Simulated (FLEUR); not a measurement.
# A series of single points on PbS

System: PbS (P-6m2, 2 atoms in the cell).
Method: Kohn-Sham DFT of a periodic cell, PBE, all-electron, no spin polarisation (FLEUR MaX-R8.1 (patched build s14)).

The 7 runs differ only in the geometry, by an even scaling of the cell at fixed fractional positions. The structure derives from a Materials Project entry.

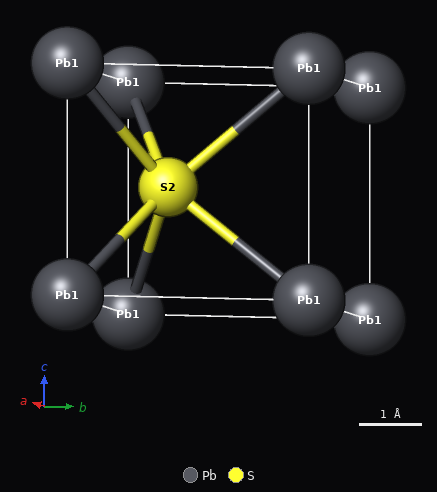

Figure 1. The structure of run 4 (ball-and-stick view of the cell of the calculation, seen at an oblique angle; atoms are numbered from 1 in the order of the input).

### Input of run 4
```
<?xml version="1.0" encoding="UTF-8" standalone="no"?>
<fleurInput fleurInputVersion="0.39">
   <comment>
      PbS                                                                                                 
   </comment>
   <calculationSetup>
      <cutoffs Kmax="3.8" Gmax="11.8" GmaxXC="11.8" numbands="0"/>
      <scfLoop itmax="60" minDistance="0.00001" maxIterBroyd="15" imix="Anderson" alpha="0.05" precondParam="0.0" spinf="2.0"/>
      <coreElectrons ctail="T" frcor="F" kcrel="0" coretail_lmax="0"/>
      <xcFunctional name="pbe" relativisticCorrections="F"/>
      <magnetism jspins="1"/>
      <soc l_soc="F" theta="0.0" phi="0.0" spav="F"/>
      <expertModes spex="0" secvar="F"/>
      <geometryOptimization l_f="T" forcealpha="1.0" forcemix="BFGS" epsdisp="0.0005" epsforce="0.0002"/>
      <ldaU l_linMix="F" mixParam="0.05" spinf="1.0"/>
   </calculationSetup>
   <cell>
      <bzIntegration valenceElectrons="26.0" mode="hist" fermiSmearingEnergy="0.00183747">
         <kPointListSelection listName="default-1"/>
         <!-- k-points included here -->
         <xi:include xmlns:xi="http://www.w3.org/2001/XInclude" href="kpts.xml"> </xi:include>
      </bzIntegration>
      <!-- symmetry operations included here -->
      <xi:include xmlns:xi="http://www.w3.org/2001/XInclude" href="sym.xml"> </xi:include>
      <bulkLattice scale="1.0">
         <bravaisMatrix>
            <row-1>    7.7284085602731754     0.0000000000000000     0.0000000000000000</row-1>
            <row-2>   -3.8642042800421015     6.6929981440582509     0.0000000000000000</row-2>
            <row-3>    0.0000000000000000     0.0000000000000000     7.1585981442476081</row-3>
         </bravaisMatrix>
      </bulkLattice>
   </cell>
   <atomSpecies>
      <species name="Lead (Pb)" element="Pb" atomicNumber="82">
         <mtSphere radius="2.66" gridPoints="879" logIncrement="0.015"/>
         <atomicCutoffs lmax="11" lnonsphr="8"/>
         <electronConfig flipSpins="F">
            <coreConfig>(1s1/2) (2s1/2) (2p1/2) (2p3/2) (3s1/2) (3p1/2) (3p3/2) (4s1/2) (3d3/2) (3d5/2) (4p1/2) (4p3/2) (4d3/2) (4d5/2) (4f5/2) (4f7/2) (5s1/2)</coreConfig>
            <valenceConfig>(5p1/2) (5p3/2) (6s1/2) (5d3/2) (5d5/2) (6p1/2) (6p3/2)</valenceConfig>
            <stateOccupation state="(6p1/2)" spinUp="0.333333" spinDown="0.333333"/>
            <stateOccupation state="(6p3/2)" spinUp="0.666667" spinDown="0.666667"/>
         </electronConfig>
         <energyParameters s="6" p="6" d="5" f="5"/>
         <lo type="SCLO" l="1" n="5" eDeriv="0"/>
         <lo type="SCLO" l="1" n="5" eDeriv="1"/>
         <lo type="SCLO" l="0" n="6" eDeriv="2"/>
         <lo type="SCLO" l="2" n="5" eDeriv="2"/>
         <lo type="SCLO" l="3" n="5" eDeriv="2"/>
      </species>
      <species name="Sulfur (S)" element="S" atomicNumber="16">
         <mtSphere radius="2.2" gridPoints="751" logIncrement="0.016"/>
         <atomicCutoffs lmax="9" lnonsphr="7"/>
         <electronConfig flipSpins="F">
            <coreConfig>(1s1/2) (2s1/2) (2p1/2) (2p3/2)</coreConfig>
            <valenceConfig>(3s1/2) (3p1/2) (3p3/2)</valenceConfig>
            <stateOccupation state="(3p1/2)" spinUp="0.666667" spinDown="0.666667"/>
            <stateOccupation state="(3p3/2)" spinUp="1.333333" spinDown="1.333333"/>
         </electronConfig>
         <energyParameters s="3" p="3" d="3" f="4"/>
         <lo type="SCLO" l="0" n="3" eDeriv="2"/>
         <lo type="SCLO" l="1" n="3" eDeriv="2"/>
         <lo type="SCLO" l="2" n="3" eDeriv="2"/>
         <lo type="SCLO" l="3" n="4" eDeriv="2"/>
      </species>
   </atomSpecies>
   <atomGroups>
      <atomGroup species="Lead (Pb)">
         <relPos label="                   1">.0000000000 .0000000000 .0000000000</relPos>
         <force calculate="T" relaxXYZ="TTT"/>
      </atomGroup>
      <atomGroup species="Sulfur (S)">
         <relPos label="                   2">-1.000/3.000 1.000/3.000 1.000/2.000</relPos>
         <force calculate="T" relaxXYZ="TTT"/>
      </atomGroup>
   </atomGroups>
   <output dos="F" band="F" slice="F">
      <checks vchk="F" cdinf="F"/>
      <bandDOS minEnergy="-.5*Htr" maxEnergy="0.5*Htr" sigma="0.015" storeEVData="T"/>
      <vacuumDOS vacdos="F" integ="F" star="F" nstars="0" locx1="0.0" locy1="0.0" locx2="0.0" locy2="0.0" nstm="0" tworkf="0.0"/>
      <unfoldingBand unfoldBand="F" supercellX="1" supercellY="1" supercellZ="1"/>
      <plotting iplot="0" polar="F">
         <plot TwoD="T" vec1="  1.0  0.0  0.0" vec2="  0.0  1.0  0.0" vec3="  0.0  0.0  1.0" zero="  0.0  0.0  0.0" file="plot"/>
      </plotting>
      <chargeDensitySlicing numkpt="0" minEigenval="0.0" maxEigenval="0.0" nnne="0" pallst="F"/>
      <specialOutput eonly="F"/>
      <magneticCircularDichroism mcd="F" energyLo="-10.0" energyUp="0.0"/>
   </output>
  <!-- We include the file relax.xml here to enable relaxations (see documentation) -->
  <xi:include xmlns:xi="http://www.w3.org/2001/XInclude" href="relax.xml"> <xi:fallback/> </xi:include>
</fleurInput>
```

Command:
```bash
inpgen -f crystal.txt -profile fastHighL; fleur
```

Run 6 has the same physical settings and fractional positions; its lattice vectors (Å) are:
```
   4.143516    0.000000    0.000000
  -2.071758    3.588390    0.000000
   0.000000    0.000000    3.838017
```

### Results, with one run withheld

```tsv
run	volume per atom (Å³)	free energy per atom, from the lowest run given (meV)	gap on the mesh (eV)
1	25.789	17.25	0.00
2	26.338	7.59	0.00
3	26.887	1.92	0.13
4	27.435	0.00	0.21
5	27.984	1.50	0.29
6	28.533	?	?
7	29.082	13.62	0.43
```

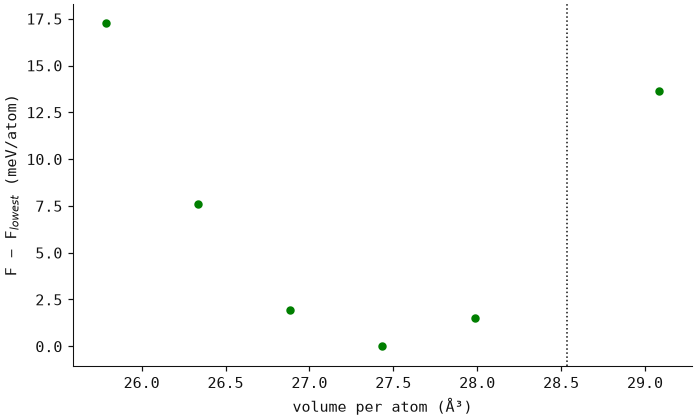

Figure 2. Free energy per atom of the runs given; the dotted line marks run 6.

What should run 6 give?

A cubic polynomial in V^(−2/3) (the Birch–Murnaghan form), fitted to the 6 runs given, misses them by at most 0.02 meV per atom. With x = V^(−2/3) − 0.11052 Å⁻², it reads F = 0.34981 + 1046.9 x + 7.8698e+05 x² − 2.8653e+06 x³ (meV per atom). At run 6 it gives 6.11 meV per atom, and the run itself gives 6.11. The fit has its minimum at 27.464 Å³ per atom, where V d²F/dV² gives 49.6 GPa. Cell shape and fractional positions are held, so this is the stiffness under even scaling; the relaxed bulk modulus wasn't computed. The gap on the mesh lies between 0.00 eV (run 1) and 0.43 eV (run 7); run 6 has 0.36 eV. These are gaps of this functional on this mesh, which can miss the band edges; they aren't the measured gap.

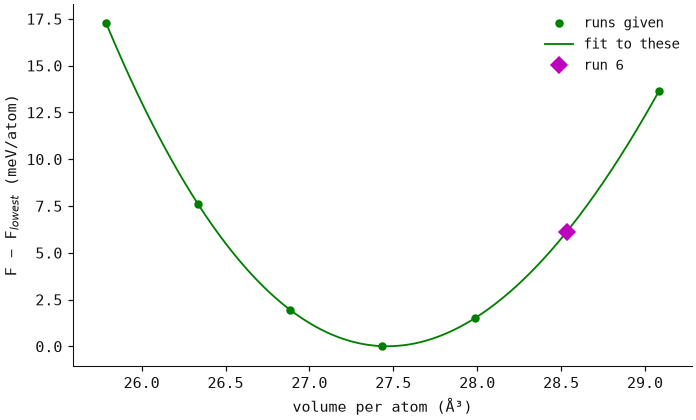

Figure 3. The fit and the withheld run.

### Output (run 6)
```
Welcome to FLEUR        (www.flapw.de)
      MaX-Release 8.1          (www.max-centre.eu)

 ========== k-point set info ==========
 Selected k-point list: default-1
 k-point list type: mesh
 8 x 8 x 7
 Number of k points: 40

 ------------Calculation Setup---------------------------
 Number of OMP-threads    :            1
 Number of basis functions:          438
 Approximate size of matrices (H+S) per k-point:         0.006 GB
 --------------------------------------------------------

 Iteration:     1   Distance:      10.62527032 me/bohr^3

 Iteration:     2   Distance:       9.59538229 me/bohr^3

 Iteration:     3   Distance:       4.97148911 me/bohr^3

 Iteration:     4   Distance:       3.83986671 me/bohr^3

 Iteration:     5   Distance:       0.78390937 me/bohr^3

 Iteration:     6   Distance:       0.26016930 me/bohr^3

 Iteration:     7   Distance:       0.19929909 me/bohr^3

 Iteration:     8   Distance:       0.03377107 me/bohr^3

 Iteration:     9   Distance:       0.02754917 me/bohr^3

 Iteration:    10   Distance:       0.00272187 me/bohr^3

 Iteration:    11   Distance:       0.00148088 me/bohr^3

 Iteration:    12   Distance:       0.00049782 me/bohr^3

 Iteration:    13   Distance:       0.00009392 me/bohr^3

 Iteration:    14   Distance:       0.00004669 me/bohr^3

 Iteration:    15   Distance:       0.00001406 me/bohr^3

 Iteration:    16   Distance:       0.00001280 me/bohr^3

 Iteration:    17   Distance:       0.00000596 me/bohr^3

 ********************************************************************
 Run finished successfully
 Stop message:
   all done
 ********************************************************************
```

Notes: Spin–orbit coupling is left out, which matters for Pb.

Wall time of the runs with 2 atoms in the input: PBE equation of state (6 runs), 49 to 62 s each; PBE single point, 68 s. They ran on one thread of AMD EPYC 7R43 (Zen 3). Each time covers all that its run computed. The hosts were shared, so the times are rough.
